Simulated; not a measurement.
# Band-structure calculation of B (part 2 of 2)

Continued. System: B (Pnnm, 28 atoms in the cell). Method: DFT LDA, scalar-relativistic, plane waves, PAW, no spin polarisation; cutoff 420 eV, 6×6×4 k-mesh, Gaussian smearing of 0.02 eV. The structure derives from a Materials Project entry.

## Output, continued
```
  k-point 1: bands = ["-6.4121", "-5.6252", "-2.9668", "-2.6144", "-2.2159", "-1.8130", "-1.5728", "-1.4203", "-1.0628", "0.2296", "0.4642", "1.2929", "1.4365", "1.6352", "1.7605", "1.8273", "2.6501", "2.6679", "2.8725", "3.3519", "3.6008", "3.6022", "3.6605", "4.6375", "4.8348", "4.9727", "5.3644", "5.3820", "5.4654", "6.0330", "6.4311", "6.9910", "7.0020", "7.3010", "7.3879", "7.4541", "7.9290", "8.0465", "8.4378", "9.0901", "9.4518", "9.5763", "12.2338", "12.2592", "12.5146", "13.0250", "13.1221", "13.8236", "14.0042", "14.2724", "14.5773", "15.1618", "15.2613", "15.6930", "15.8959", "15.9924", "16.7333", "16.9524", "17.1497", "17.1515", "17.3276", "17.4968", "17.9529", "18.0324", "18.1660", "18.7859", "18.8231", "18.8739", "18.8837", "19.3935", "19.5095", "19.6004", "19.7075", "20.4070", "20.4636", "20.5016", "20.7932", "20.9093", "20.9943", "21.0662", "21.2791", "21.8212", "21.9357", "22.0352", "22.1842", "22.2391", "22.7796", "22.8331", "23.3838", "23.6887", "23.6896", "23.7621", "23.8988", "24.2887", "24.4929", "24.6085", "25.0210", "25.1839", "25.2747", "25.8839", "26.1410", "26.3446", "26.4527", "26.4775", "26.8078", "27.0642", "27.1020", "27.3399", "27.4424", "27.7131", "27.8812", "28.1088"]
  k-point 2: bands = ["-6.0742", "-6.0742", "-2.5385", "-2.5385", "-2.3594", "-2.3594", "-1.4186", "-1.4186", "-0.4061", "-0.4061", "0.9346", "0.9346", "1.9677", "1.9677", "2.0876", "2.0876", "2.3101", "2.3101", "2.4092", "2.4092", "3.6311", "3.6311", "4.0505", "4.0505", "4.6571", "4.6571", "5.7521", "5.7521", "6.1500", "6.1500", "6.3790", "6.3790", "7.2267", "7.2267", "7.7846", "7.7846", "7.8505", "7.8505", "8.9410", "8.9410", "9.4000", "9.4000", "11.5025", "11.5025", "13.4837", "13.4837", "13.5933", "13.5933", "14.3384", "14.3384", "14.6095", "14.6095", "15.3561", "15.3561", "16.0029", "16.0029", "16.3021", "16.3021", "17.3220", "17.3220", "17.9010", "17.9010", "18.1922", "18.1922", "18.7112", "18.7112", "18.8773", "18.8773", "19.0371", "19.0371", "19.6138", "19.6138", "19.7353", "19.7353", "20.2760", "20.2760", "20.3321", "20.3321", "21.0978", "21.0978", "21.5204", "21.5204", "21.6543", "21.6543", "22.0151", "22.0151", "22.3747", "22.3747", "23.2094", "23.2094", "23.8049", "23.8049", "24.4365", "24.4365", "25.2295", "25.2295", "25.7852", "25.7852", "25.9830", "25.9830", "26.3111", "26.3111", "26.5504", "26.5504", "26.7361", "26.7361", "27.0986", "27.0986", "27.5429", "27.5429", "28.5379", "28.5379"]
  k-point 47: bands = ["-5.4931", "-5.4931", "-3.2032", "-3.2032", "-2.9558", "-2.9558", "-2.5699", "-2.5699", "0.3390", "0.3390", "1.3876", "1.3876", "1.8334", "1.8334", "2.1659", "2.1659", "3.1908", "3.1908", "3.3144", "3.3144", "4.1131", "4.1131", "4.3540", "4.3540", "4.9883", "4.9883", "6.1204", "6.1204", "6.2576", "6.2576", "6.4706", "6.4706", "6.6652", "6.6652", "6.7824", "6.7824", "7.8277", "7.8277", "8.5289", "8.5289", "9.0978", "9.0978", "11.3787", "11.3787", "12.6878", "12.6878", "12.9851", "12.9851", "13.2425", "13.2425", "14.4301", "14.4301", "14.8530", "14.8530", "16.0926", "16.0926", "16.5804", "16.5804", "16.7530", "16.7530", "17.2888", "17.2888", "17.5525", "17.5525", "18.6063", "18.6063", "19.1007", "19.1007", "19.7891", "19.7891", "19.8382", "19.8382", "20.3674", "20.3674", "20.5377", "20.5377", "21.2896", "21.2896", "21.5797", "21.5797", "22.4494", "22.4494", "22.8605", "22.8605", "23.1693", "23.1693", "23.3532", "23.3532", "23.6260", "23.6260", "24.2123", "24.2123", "24.5018", "24.5018", "24.8464", "24.8464", "24.8821", "24.8821", "25.6056", "25.6056", "25.6262", "25.6262", "26.4398", "26.4398", "26.5187", "26.5187", "26.5792", "26.5792", "26.9190", "26.9190", "27.1098", "27.1098"]
--- Löwdin populations: 28 sites ---
  site symbol       q [e]
     0      B      2.9366
     1      B      2.9366
     2      B      2.9366
     3      B      2.9366
     4      B      2.9366
     5      B      2.9366
     6      B      2.9366
     7      B      2.9366
     8      B      3.0220
     9      B      3.0220
    10      B      3.0220
    11      B      3.0220
    12      B      3.0345
    13      B      3.0345
    14      B      3.0345
    15      B      3.0345
    16      B      2.9753
    17      B      2.9753
    18      B      2.9753
    19      B      2.9753
    20      B      2.9753
    21      B      2.9753
    22      B      2.9753
    23      B      2.9753
    24      B      2.9965
    25      B      2.9965
    26      B      2.9965
    27      B      2.9965
  spilling = 0.005870 (of n_electrons = 84.000000)
```

## File populations.tsv
```
# site	symbol	l	j	q
# orbitals = lowdin
# n_electrons = 84.000000
# spilling = 0.005870
0	B	0_2S	-	0.587961
0	B	1_2P	-	2.348636
1	B	0_2S	-	0.587961
1	B	1_2P	-	2.348636
2	B	0_2S	-	0.587961
2	B	1_2P	-	2.348636
3	B	0_2S	-	0.587961
3	B	1_2P	-	2.348636
4	B	0_2S	-	0.587961
4	B	1_2P	-	2.348636
5	B	0_2S	-	0.587961
5	B	1_2P	-	2.348636
6	B	0_2S	-	0.587961
6	B	1_2P	-	2.348636
7	B	0_2S	-	0.587961
7	B	1_2P	-	2.348636
8	B	0_2S	-	0.610092
8	B	1_2P	-	2.411885
9	B	0_2S	-	0.610092
9	B	1_2P	-	2.411885
10	B	0_2S	-	0.610092
10	B	1_2P	-	2.411885
11	B	0_2S	-	0.610092
11	B	1_2P	-	2.411885
12	B	0_2S	-	0.597228
12	B	1_2P	-	2.437276
13	B	0_2S	-	0.597228
13	B	1_2P	-	2.437276
14	B	0_2S	-	0.597228
14	B	1_2P	-	2.437276
15	B	0_2S	-	0.597228
15	B	1_2P	-	2.437276
16	B	0_2S	-	0.570233
16	B	1_2P	-	2.405027
17	B	0_2S	-	0.570233
17	B	1_2P	-	2.405027
18	B	0_2S	-	0.570233
18	B	1_2P	-	2.405027
19	B	0_2S	-	0.570233
19	B	1_2P	-	2.405027
20	B	0_2S	-	0.570233
20	B	1_2P	-	2.405027
21	B	0_2S	-	0.570233
21	B	1_2P	-	2.405027
22	B	0_2S	-	0.570233
22	B	1_2P	-	2.405027
23	B	0_2S	-	0.570233
23	B	1_2P	-	2.405027
24	B	0_2S	-	0.678358
24	B	1_2P	-	2.318167
25	B	0_2S	-	0.678358
25	B	1_2P	-	2.318167
26	B	0_2S	-	0.678358
26	B	1_2P	-	2.318167
27	B	0_2S	-	0.678358
27	B	1_2P	-	2.318167
```

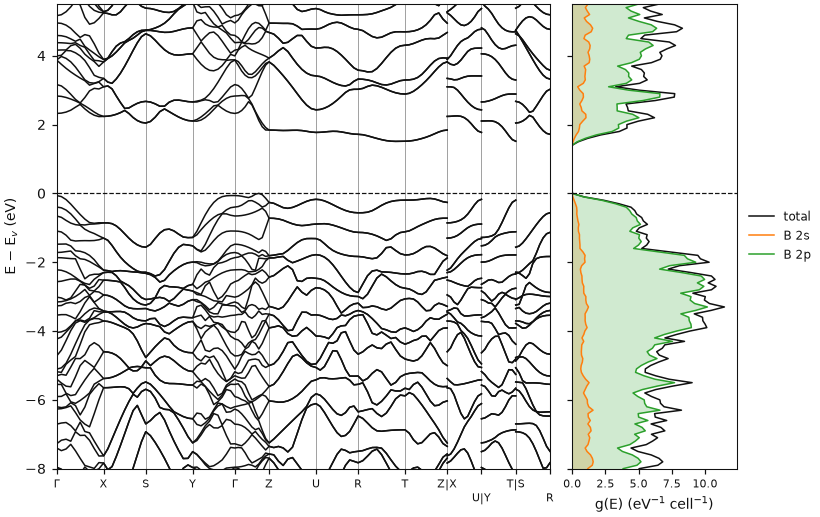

Band structure along Γ–X–S–Y–Γ–Z–U–R–T–Z|X–U|Y–T|S–R and density of states (projected on Löwdin-orthogonalised atomic shells), with energies from the valence-band top. There is a gap of 1.51 eV on this path, indirect, from between Γ and Z to T.

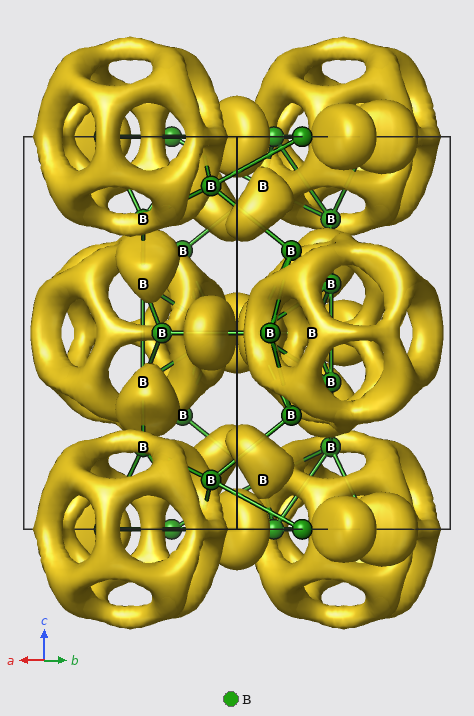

Isosurface of the electron localisation function at 0.75 (yellow), seen along [110]. Core shells and regions of very low density are left out. Sticks mark near contacts. The outline is the cell set on symmetry axes. Along the contacts the grid gives the following. B–B (1.65 Å): the ELF peaks at about 1 between the atoms (localised, shared-pair bonding). B–B (1.71 Å): the ELF peaks at about 0.80 between the atoms, which marks a shared electron pair. The fields are those of the smooth PAW valence density.

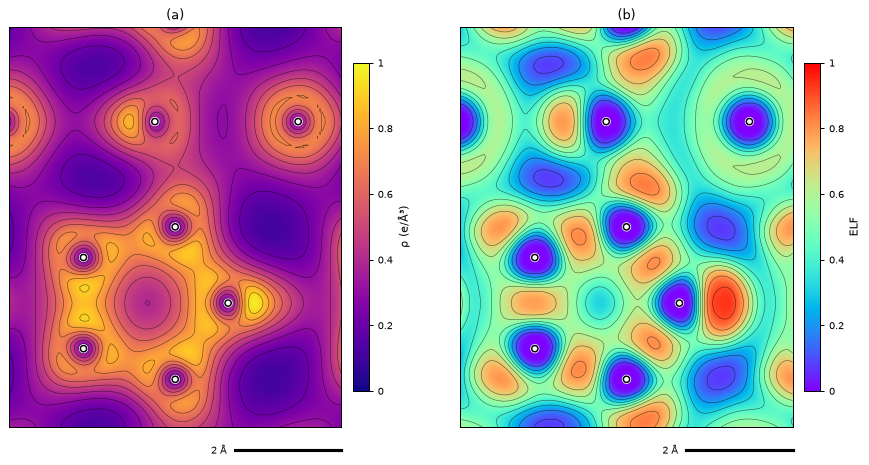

(a) valence pseudo-density; (b) electron localisation function on the (100) plane of the conventional cell. Circles mark the nuclei in the plane (B). Atoms in the plane: B. B–B (1.74 Å): ρ at the midpoint is about 0.82 e/Å³, a local maximum along the line; the ELF peaks at about 0.80 between the atoms, which marks a covalent bond. B–B (1.82 Å): the density is about 0.74 e/Å³ at the midpoint; the ELF peaks at about 0.80 between the atoms, which marks a shared electron pair. Away from the nuclei the density in this plane falls to 0.1 e/Å³ at its lowest.

## Results in brief

| quantity | value |
| --- | --- |
| outcome | converged |
| space group (tolerance 0.01 Å) | Pnnm (58) |
| electrons treated | 84 |
| free energy | −4192.9948 eV |
| Fermi energy | 10.361 eV |
| gap on the k-point mesh | 1.52 eV |
| gap on the band path | 1.51 eV |
| pressure | 0.00 GPa |
| largest force (length of the vector) | 0.001 eV/Å |
| wall time | 64 s (CPU time 8.1 min) |
| peak memory | 2.2 GiB |

Hardware used: 8 threads of Intel Xeon at 2.5 GHz (Skylake/Cascade Lake). The host was shared, and the program was a development build.
